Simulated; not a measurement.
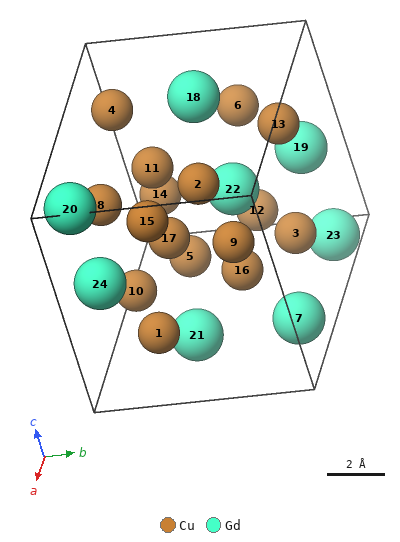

**Figure 1.** The structure (spheres-only view of the cell of the calculation, seen at an oblique angle; atoms are numbered from 1 in the order of the input). An atom can appear more than once, as a periodic image.

## Single-point calculation of GdCu2 (part 1 of 2)

- system: GdCu2 (defect cell, 24 atoms in the cell)
- method: DFT, PBEsol, plane waves, PAW, spin-polarised

The structure derives from a Materials Project entry. Figures and captions count atoms from 1; the log counts them from 0 in places.

### What the program printed
```
Engine: dft, x86_64-unknown-linux-gnu
Pseudopotentials: kind: paw
Pseudopotential: Cu, paw, valence charge 19, recommended cutoff 420 eV (normal), Cu.paw
Pseudopotential: Gd, paw, valence charge 18, recommended cutoff 420 eV (normal), Gd.paw
Functional definition: PBEsol
  exchange = pbesol_x
  correlation = pbesol_c
Crystal: 24 atoms, lattice volume = 416.501 Å³
Basis set: ecut = 420 eV, 8165 PW (Γ), exchange–correlation on 108×108×120 points (8 copies of the dense FFT grid, shifted against one another)
Bands: 306, of which v1, the nominal top of the filled ones, is band 224 counted from 1 (223 counted from 0)
Symmetry: 1 space group operations
k-points: 14 of 27 (time reversal used)
Non-local potential: Cu, projectors of the file, l = 0: 3, l = 1: 2, l = 2: 3, l = 3: 1
Non-local potential: Gd, projectors of the file, l = 0: 3, l = 1: 2, l = 2: 2, l = 3: 3
PAW form: soft (Blöchl's): semilocal exchange-correlation on the pseudo side does not see the compensation charge
PAW frozen core: Cu, regenerated for the run's functional, and the local potential with it (the file was generated under x = pbe(κ = 0.804, μ = 0.2195149727645171), c = pbe(β = 0.06672455060314922))
PAW frozen core: Gd, regenerated for the run's functional, and the local potential with it (the file was generated under x = pbe(κ = 0.804, μ = 0.2195149727645171), c = pbe(β = 0.06672455060314922))
PAW one-centre angular grid: Cu, 590 points (default); XC on 64 Gauss nodes
PAW one-centre angular grid: Gd, 590 points (default); XC on 64 Gauss nodes
Initial density: superposition of atomic densities (chi_scale 0.1, normalization cell, long waves kept (reshape's long-wave potential 0.05 eV rms))
Starting moments: Σ|m| = 60.69 μB on 8 of 24 sites
Initial wavefunctions: pseudopotential atomic-orbital guess
Functional: x = pbesol(κ = 0.804, μ = 0.12345679012345678), c = pbesol(β = 0.046)
SCF iter   1: F=—  HF=-179508.048547 eV  |F-HF|=—  |Δ(HF+E_count)|=         —  Δρ=8.93e-1 (↑6.48e-1 ↓8.93e-1)  dr2=1.10e4  dr2_m=2.31e2  M=8.910 μB ∫|m|=11.177 μB  β_m=0.02  ethr=3.10e-3  ⟨swp⟩=4.3  Hψ=25420  notcnv=0  defer=451
Mixer restart at iter 1: flushing history
preconditioner: auto → Kerker (q_TF=auto, 2.762 Å⁻¹)  [metal: Δε(μ)=0.013 eV  Ē_g=8.953 eV  σ=0.050 eV  W_gap=0.15  n_scr=148 (ndim 8)  ℏωp=31.7 eV  f_vac=0.000  D(μ)=36.84/eV (n_scr^D=452)]
spin=Collinear: Kerker preconditioning applied to the charge; magnetization (m = ρ↑ − ρ↓) channel mixes plain (no charge-response kernel on spin).
SCF iter   2: F=—  HF=-179330.309890 eV  |F-HF|=—  |Δ(HF+E_count)|=    1.78e2  Δρ=5.74e-1 (↑4.53e-1 ↓5.74e-1)  dr2=5.16e3  dr2_m=1.22e2  M=32.643 μB ∫|m|=35.748 μB  β_m=0.03  ethr=3.10e-3  ⟨swp⟩=3.5  Hψ=17258  notcnv=0  defer=1335
Mixer restart at iter 2: flushing history
SCF iter   3: F=—  HF=-179278.274349 eV  |F-HF|=—  |Δ(HF+E_count)|=    5.20e1  Δρ=2.75e-1 (↑2.47e-1 ↓2.75e-1)  dr2=6.50e2  dr2_m=1.18e2  M=59.651 μB ∫|m|=61.310 μB  β_m=0.10  ethr=3.10e-3  ⟨swp⟩=4.0  Hψ=17965  notcnv=0  defer=1320
Mixer restart at iter 3: flushing history
SCF iter   4: F=—  HF=-179266.921737 eV  |F-HF|=—  |Δ(HF+E_count)|=    1.14e1  Δρ=2.48e-1 (↑2.04e-1 ↓2.48e-1)  dr2=3.94e2  dr2_m=1.08e2  M=60.715 μB ∫|m|=62.050 μB  β_m=0.14  ethr=3.10e-3  ⟨swp⟩=2.8  Hψ=10925  notcnv=0  defer=1224
Mixer restart at iter 4: flushing history
SCF iter   5: F=—  HF=-179256.121338 eV  |F-HF|=—  |Δ(HF+E_count)|=    1.08e1  Δρ=2.12e-1 (↑1.63e-1 ↓2.12e-1)  dr2=2.41e2  dr2_m=8.48e1  M=60.774 μB ∫|m|=61.791 μB  β_m=0.17  ethr=3.10e-3  ⟨swp⟩=3.1  Hψ=12068  notcnv=0  defer=1223
Mixer restart at iter 5: flushing history
SCF iter   6: F=—  HF=-179247.683559 eV  |F-HF|=—  |Δ(HF+E_count)|=    8.44e0  Δρ=1.78e-1 (↑1.29e-1 ↓1.78e-1)  dr2=1.56e2  dr2_m=6.19e1  M=60.485 μB ∫|m|=61.350 μB  β_m=0.25  ethr=3.10e-3  ⟨swp⟩=2.4  Hψ=10978  notcnv=0  defer=1242
Mixer restart at iter 6: flushing history
SCF iter   7: F=—  HF=-179239.514758 eV  |F-HF|=—  |Δ(HF+E_count)|=    8.17e0  Δρ=1.38e-1 (↑9.33e-2 ↓1.38e-1)  dr2=9.41e1  dr2_m=3.71e1  M=59.976 μB ∫|m|=60.634 μB  β_m=0.42  ethr=3.10e-3  ⟨swp⟩=3.4  Hψ=12566  notcnv=0  defer=1242
Mixer restart at iter 7: flushing history
SCF iter   8: F=—  HF=-179231.837182 eV  |F-HF|=—  |Δ(HF+E_count)|=    7.68e0  Δρ=8.74e-2 (↑5.51e-2 ↓8.74e-2)  dr2=5.29e1  dr2_m=1.38e1  M=59.092 μB ∫|m|=59.563 μB  β_m=0.93  ethr=3.10e-3  ⟨swp⟩=2.8  Hψ=14548  notcnv=0  defer=1255
Mixer restart at iter 8: flushing history
SCF iter   9: F=—  HF=-179227.875791 eV  |F-HF|=—  |Δ(HF+E_count)|=    3.96e0  Δρ=2.40e-2 (↑1.89e-2 ↓2.40e-2)  dr2=2.31e1  dr2_m=1.71e-1  M=57.410 μB ∫|m|=57.720 μB  β_m=0.30  ethr=3.10e-3  ⟨swp⟩=3.4  Hψ=13152  notcnv=0  defer=1259
Mixer restart at iter 9: flushing history
spin-set hold released at iteration 9 (site moments contracting): the magnetisation degrees of freedom join the quasi-Newton model from the next iteration; the mixer history was flushed
SCF iter  10: F=—  HF=-179236.862803 eV  |F-HF|=—  |Δ(HF+E_count)|=    8.99e0  Δρ=2.29e-2 (↑1.35e-2 ↓2.29e-2)  dr2=1.07e1  dr2_m=3.26e-1  M=58.082 μB ∫|m|=58.327 μB  β_m=0.65  ethr=3.10e-3  ⟨swp⟩=2.1  Hψ=10954  notcnv=0  defer=1293
SCF iter  11: F=—  HF=-179265.320099 eV  |F-HF|=—  |Δ(HF+E_count)|=    2.85e1  Δρ=4.22e-1 (↑2.84e-2 ↓4.22e-1)  dr2=9.86e2  dr2_m=1.65e2  M=43.421 μB ∫|m|=44.275 μB  β_m=0.37  ethr=2.38e-3  ⟨swp⟩=4.8  Hψ=21937  notcnv=0  defer=1272  recentre
SCF iter  12: F=—  HF=-179247.253971 eV  |F-HF|=—  |Δ(HF+E_count)|=    1.81e1  Δρ=2.21e-2 (↑1.02e-2 ↓2.21e-2)  dr2=4.13e0  dr2_m=2.46e-1  M=57.672 μB ∫|m|=57.832 μB  β_m=0.37  ethr=2.38e-3  ⟨swp⟩=4.9  Hψ=17696  notcnv=0  defer=1345
SCF iter  13: F=—  HF=-179247.075206 eV  |F-HF|=—  |Δ(HF+E_count)|=   1.79e-1  Δρ=1.71e-2 (↑9.25e-3 ↓1.71e-2)  dr2=2.17e0  dr2_m=1.65e-1  M=58.223 μB ∫|m|=58.348 μB  β_m=0.47  ethr=9.21e-4  ⟨swp⟩=5.5  Hψ=15928  notcnv=0  defer=1290
SCF iter  14: F=—  HF=-179247.009039 eV  |F-HF|=—  |Δ(HF+E_count)|=   6.62e-2  Δρ=1.38e-2 (↑2.03e-3 ↓1.38e-2)  dr2=1.02e0  dr2_m=1.76e-1  M=58.099 μB ∫|m|=58.208 μB  β_m=0.45  ethr=4.85e-4  ⟨swp⟩=4.3  Hψ=15042  notcnv=0  defer=1285
SCF iter  15: F=—  HF=-179246.924457 eV  |F-HF|=—  |Δ(HF+E_count)|=   8.46e-2  Δρ=1.29e-2 (↑2.99e-3 ↓1.29e-2)  dr2=9.40e-1  dr2_m=1.57e-1  M=58.100 μB ∫|m|=58.201 μB  β_m=0.52  ethr=2.28e-4  ⟨swp⟩=3.8  Hψ=12613  notcnv=0  defer=1284
SCF iter  16: F=—  HF=-179246.889147 eV  |F-HF|=—  |Δ(HF+E_count)|=   3.53e-2  Δρ=1.18e-2 (↑1.30e-3 ↓1.18e-2)  dr2=7.17e-1  dr2_m=1.35e-1  M=58.035 μB ∫|m|=58.136 μB  β_m=0.73  ethr=2.10e-4  ⟨swp⟩=3.0  Hψ=9523  notcnv=0  defer=1288
SCF iter  17: F=—  HF=-179246.877772 eV  |F-HF|=—  |Δ(HF+E_count)|=   1.14e-2  Δρ=1.06e-2 (↑1.31e-3 ↓1.06e-2)  dr2=6.08e-1  dr2_m=1.05e-1  M=58.023 μB ∫|m|=58.124 μB  β_m=0.63  ethr=1.60e-4  ⟨swp⟩=3.8  Hψ=12074  notcnv=0  defer=1288
SCF iter  18: F=—  HF=-179246.843112 eV  |F-HF|=—  |Δ(HF+E_count)|=   3.47e-2  Δρ=9.49e-3 (↑7.11e-4 ↓9.49e-3)  dr2=4.73e-1  dr2_m=8.66e-2  M=57.998 μB ∫|m|=58.100 μB  β_m=0.16  ethr=1.36e-4  ⟨swp⟩=3.4  Hψ=9808  notcnv=0  defer=1288
SCF iter  19: F=—  HF=-179246.798338 eV  |F-HF|=—  |Δ(HF+E_count)|=   4.48e-2  Δρ=7.36e-3 (↑7.36e-4 ↓7.36e-3)  dr2=2.81e-1  dr2_m=5.39e-2  M=57.973 μB ∫|m|=58.073 μB  β_m=0.62  ethr=1.06e-4  ⟨swp⟩=3.9  Hψ=9853  notcnv=0  defer=1286
SCF iter  20: F=—  HF=-179246.771305 eV  |F-HF|=—  |Δ(HF+E_count)|=   2.70e-2  Δρ=3.71e-3 (↑3.18e-3 ↓3.71e-3)  dr2=1.45e-1  dr2_m=2.19e-3  M=57.863 μB ∫|m|=57.963 μB  β_m=0.53  ethr=6.27e-5  ⟨swp⟩=3.6  Hψ=16248  notcnv=0  defer=1291
SCF iter  21: F=—  HF=-179246.745257 eV  |F-HF|=—  |Δ(HF+E_count)|=   2.60e-2  Δρ=6.72e-4 (↑6.15e-4 ↓6.72e-4)  dr2=9.77e-3  dr2_m=8.78e-5  M=57.889 μB ∫|m|=57.988 μB  β_m=0.54  ethr=3.23e-5  ⟨swp⟩=2.9  Hψ=13038  notcnv=0  defer=1295
SCF iter  22: F=—  HF=-179246.746010 eV  |F-HF|=—  |Δ(HF+E_count)|=   7.52e-4  Δρ=2.26e-4 (↑2.02e-4 ↓2.26e-4)  dr2=2.29e-3  dr2_m=8.74e-6  M=57.886 μB ∫|m|=57.986 μB  β_m=0.55  ethr=2.18e-6  ⟨swp⟩=2.4  Hψ=13594  notcnv=0  defer=1294
SCF iter  23: F=—  HF=-179246.745947 eV  |F-HF|=—  |Δ(HF+E_count)|=   6.23e-5  Δρ=3.12e-4 (↑2.46e-4 ↓3.12e-4)  dr2=1.17e-3  dr2_m=2.76e-5  M=57.899 μB ∫|m|=57.998 μB  β_m=0.49  ethr=5.12e-7  ⟨swp⟩=2.2  Hψ=13211  notcnv=0  defer=1294
SCF iter  24: F=—  HF=-179246.745763 eV  |F-HF|=—  |Δ(HF+E_count)|=   1.84e-4  Δρ=1.71e-4 (↑1.56e-4 ↓1.71e-4)  dr2=5.06e-4  dr2_m=2.32e-6  M=57.895 μB ∫|m|=57.995 μB  β_m=0.48  ethr=2.62e-7  ⟨swp⟩=2.0  Hψ=13423  notcnv=0  defer=1294
SCF iter  25: F=—  HF=-179246.745704 eV  |F-HF|=—  |Δ(HF+E_count)|=   5.84e-5  Δρ=7.10e-5 (↑6.05e-5 ↓7.10e-5)  dr2=9.08e-5  dr2_m=1.10e-6  M=57.893 μB ∫|m|=57.993 μB  β_m=0.62  ethr=1.13e-7  ⟨swp⟩=2.0  Hψ=10822  notcnv=0  defer=1294
SCF iter  26: F=—  HF=-179246.745565 eV  |F-HF|=—  |Δ(HF+E_count)|=   1.40e-4  Δρ=9.72e-5 (↑8.58e-5 ↓9.72e-5)  dr2=1.45e-4  dr2_m=9.40e-7  M=57.893 μB ∫|m|=57.993 μB  β_m=0.62  ethr=2.03e-8  ⟨swp⟩=2.0  Hψ=13971  notcnv=0  defer=1294
SCF iter  27: F=—  HF=-179246.745549 eV  |F-HF|=—  |Δ(HF+E_count)|=   1.57e-5  Δρ=6.80e-5 (↑5.54e-5 ↓6.80e-5)  dr2=6.05e-5  dr2_m=9.02e-7  M=57.893 μB ∫|m|=57.993 μB  β_m=0.52  ethr=2.03e-8  ⟨swp⟩=2.0  Hψ=13141  notcnv=0  defer=1294
SCF iter  28: F=—  HF=-179246.745538 eV  |F-HF|=—  |Δ(HF+E_count)|=   1.04e-5  Δρ=1.71e-5 (↑1.24e-5 ↓1.71e-5)  dr2=3.95e-6  dr2_m=1.44e-7  M=57.892 μB ∫|m|=57.992 μB  β_m=0.73  ethr=1.35e-8  ⟨swp⟩=2.0  Hψ=10740  notcnv=0  defer=1294
SCF iter  29: F=—  HF=-179246.745540 eV  |F-HF|=—  |Δ(HF+E_count)|=   1.80e-6  Δρ=2.27e-5 (↑2.19e-5 ↓2.27e-5)  dr2=5.97e-6  dr2_m=2.16e-8  M=57.892 μB ∫|m|=57.992 μB  β_m=0.73  ethr=8.82e-10  ⟨swp⟩=2.1  Hψ=13552  notcnv=0  defer=1294
SCF iter  30: F=—  HF=-179246.745540 eV  |F-HF|=—  |Δ(HF+E_count)|=   1.36e-7  Δρ=2.34e-5 (↑2.27e-5 ↓2.34e-5)  dr2=6.35e-6  dr2_m=1.95e-8  M=57.892 μB ∫|m|=57.992 μB  β_m=0.55  ethr=8.82e-10  ⟨swp⟩=2.0  Hψ=13474  notcnv=0  defer=1294
SCF iter  31: F=—  HF=-179246.745539 eV  |F-HF|=—  |Δ(HF+E_count)|=   1.04e-6  Δρ=5.40e-6 (↑4.77e-6 ↓5.40e-6)  dr2=4.39e-7  dr2_m=3.68e-9  M=57.892 μB ∫|m|=57.992 μB  β_m=0.54  ethr=8.82e-10  ⟨swp⟩=2.0  Hψ=11109  notcnv=0  defer=1294
SCF iter  32: F=—  HF=-179246.745539 eV  |F-HF|=—  |Δ(HF+E_count)|=   2.02e-8  Δρ=3.00e-6 (↑2.57e-6 ↓3.00e-6)  dr2=1.27e-7  dr2_m=1.90e-9  M=57.892 μB ∫|m|=57.992 μB  β_m=0.48  ethr=9.80e-11  ⟨swp⟩=2.0  Hψ=12416  notcnv=0  defer=1294
iter 33 met the thresholds in force, and the SCF goes on: an eigenvalue changes by 0.87 meV, over its tolerance of 0.50 meV (output.eigenvalues, Limitations)
SCF iter  33: F=-179246.745539 eV  HF=-179246.745539 eV  |F-HF|=5.26e-8  |Δ(HF+E_count)|=   5.73e-9  Δρ=1.89e-6 (↑1.86e-6 ↓1.89e-6)  dr2=6.36e-8  dr2_m=7.93e-10  M=57.892 μB ∫|m|=57.992 μB  β_m=0.50  ethr=2.23e-11  ⟨swp⟩=11.9  Hψ=40508  notcnv=0
SCF iter  34: F=-179246.745539 eV  HF=-179246.745539 eV  |F-HF|=1.99e-8  |Δ(HF+E_count)|=   3.03e-9  Δρ=1.26e-6 (↑1.09e-6 ↓1.26e-6)  dr2=2.20e-8  dr2_m=2.32e-10  M=57.892 μB ∫|m|=57.992 μB  ethr=1.42e-11  ⟨swp⟩=1.6  Hψ=22829  notcnv=0
SCF 1 converged in 34 iterations: F = -179246.745539 eV  dr2 = 2.20e-8
  greatest PAW one-centre occupation: 1.000 electrons in one spin orbital (limit 2), on the Cu atom at site 16 (counted from 0), in its partial waves of l = 0
```

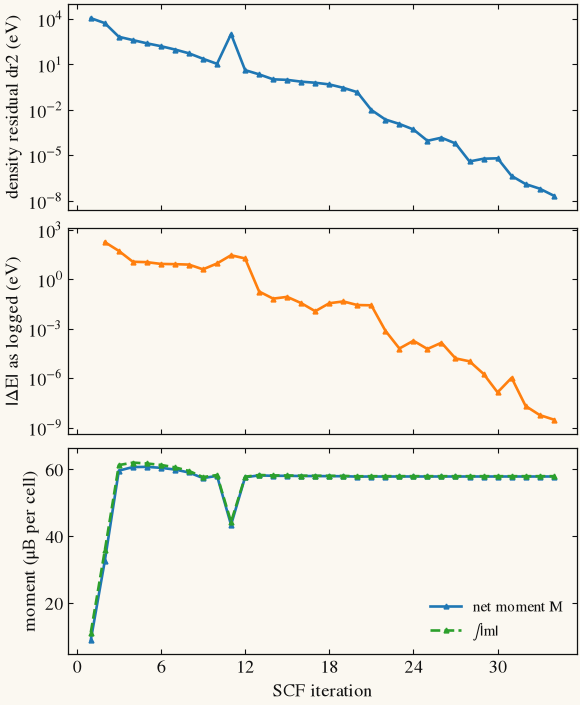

**Figure 2.** Convergence of the self-consistent field: density residual dr2, size of the energy change and magnetic moment against the SCF iteration. The residual comes down, with one marked jump up, by a factor of about 90, at step 11. The net moment goes from 8.9 to 57.9 μB per cell.

```
SCF converged after 34 iterations
an eigenvalue changed by more than its tolerance at an iteration that met the thresholds in force, so the SCF went on 1 time: the last check found none over its tolerance
Magnetization: 57.8920 μB (252.9460 up, 195.0540 down)
Absolute magnetization: 58.0382 μB (∫|ρ↑−ρ↓|, with the PAW one-centre terms)
Spin contamination: 0.1825 ħ² per cell (⟨S²⟩ above its minimum at these occupations)
Per-site moments (μB) at R_I (Å): [(0.006686884330048687, 1.0030844438558786), (0.012864950756508073, 0.9956613615587306), (0.0066874195941730085, 1.0030868620629276), (0.012093908708701258, 1.0294397733294913), (0.009078188379229468, 1.0021088145136536), (0.0035712126413177422, 1.0119820688798096), (6.986945750003079, 1.1276070405579677), (0.0035776745101681485, 1.012036526576816), (0.006752986390004362, 0.9956613615587306), (0.015517070149394675, 0.9997439044677167), (0.006760843192447013, 0.9957561405318809), (0.008457976219304438, 1.0030844438558786), (0.006508116106058692, 1.0744642379822638), (0.008733179878607274, 0.9993418705446468), (0.01569984686319049, 1.0119820688798096), (0.008737235256843263, 0.9993717243054433), (-0.0018253071516358393, 0.9997439044677167), (6.987799933096892, 1.1752248170712052), (6.9689179991289185, 1.168920197499936), (6.987901300591159, 1.1752952326888126), (6.9601207600518284, 1.1506152880397744), (6.962834125384351, 1.1815706088528979), (6.960190323656073, 1.1507364047688047), (6.992492070580296, 1.1722959847009262)]
Free energy (F): -179246.745539 eV
Harris-Foulkes:  -179246.745539 eV  (|F-HF|=1.99e-8)
Internal energy: -179246.727095 eV  (E = F + TS)
E sigma→0 (E₀):  -179246.736317 eV
Entropy (-TS):   -0.018444 eV (-0.769 meV/atom)
Fermi energy:    15.368440 eV
--- Per-component energies (eV) ---
  E_band       = -5995.418873
  E_kinetic    = 8052.216438
  E_local      = -90300.404133  (includes V_loc(G=0)·N_el)
  E_nonlocal   = 8565.278292
  E_hartree    = 39776.996940
  E_xc         = -3285.382215
  E_vxc        = -3875.972448  (∫ρ·V_xc dr)
  E_paw        = -76770.747393  (= ΣΔE_a)
  E_vpaw       = -7990.569339  (= ΣTr[D̂ρ^β])
  E_aug_tail   = 0.004241  (compensation charges beyond the density's cutoff)
  E_ewald      = -65293.277865
  E_core_change = 8.588602  (= ΣΔE_core)
  E_smearing   = -0.018444  (= −TS)
  E_closure    = 0.000000  (closes the sum)
  Σ components = -179246.745539   (vs F -179246.745539, Δ=0.00e0)
--- Forces (eV/Å), atoms counted from 1 ---
  atom   1  Cu     0.00082866    -0.00131309    -0.00206013
  atom   2  Cu     0.00047255     0.00206541    -0.00274417
  atom   3  Cu    -0.00083574    -0.00155508    -0.00211849
  atom   4  Cu     0.00023563     0.00095164     0.00034174
  atom   5  Cu    -0.00021602    -0.00117078     0.00328930
  atom   6  Cu     0.00379876    -0.00212500    -0.00436348
  atom   7  Gd    -0.00061180    -0.00099094     0.00622870
  atom   8  Cu    -0.00392982    -0.00152431    -0.00406914
  atom   9  Cu    -0.00701036    -0.00382677     0.00091743
  atom  10  Cu     0.00056808    -0.00612839     0.00206829
  atom  11  Cu     0.00568130    -0.00373850     0.00009578
  atom  12  Cu     0.00032060     0.01225421     0.00726424
  atom  13  Cu    -0.00010898     0.00270075     0.01173137
  atom  14  Cu    -0.00367338    -0.00157165    -0.00048036
  atom  15  Cu     0.00012449     0.00474699    -0.00465404
  atom  16  Cu     0.00406600    -0.00122520    -0.00020785
  atom  17  Cu    -0.00045490     0.00086031     0.00609264
  atom  18  Gd     0.00418809     0.00652457    -0.00652923
  atom  19  Gd     0.00001127    -0.01034763    -0.00323591
  atom  20  Gd    -0.00306070     0.00671271    -0.00604402
  atom  21  Gd    -0.00463857     0.00932509    -0.00570803
  atom  22  Gd     0.00004384    -0.00529774     0.00633896
  atom  23  Gd     0.00456679     0.00962776    -0.00616550
  atom  24  Gd    -0.00036552    -0.01495038     0.00404289
  max |Σ_I F_I| component: 3.10e-5 eV/Å
--- Band table (eV; the first three rows and the last of 28) ---
```

Run time: the run behind this (24 atoms in its input) took 1.8 min of wall time on 8 threads of Intel Xeon 6975P-C (Granite Rapids), with a peak memory of 5.9 GiB. Command: `dft run input.yaml --threads 8 --pin off --max-ram 14336MiB --backend cpu --events-out ev --progress --plain --runs-dir out`. The host was shared with other jobs. The program was a development build.
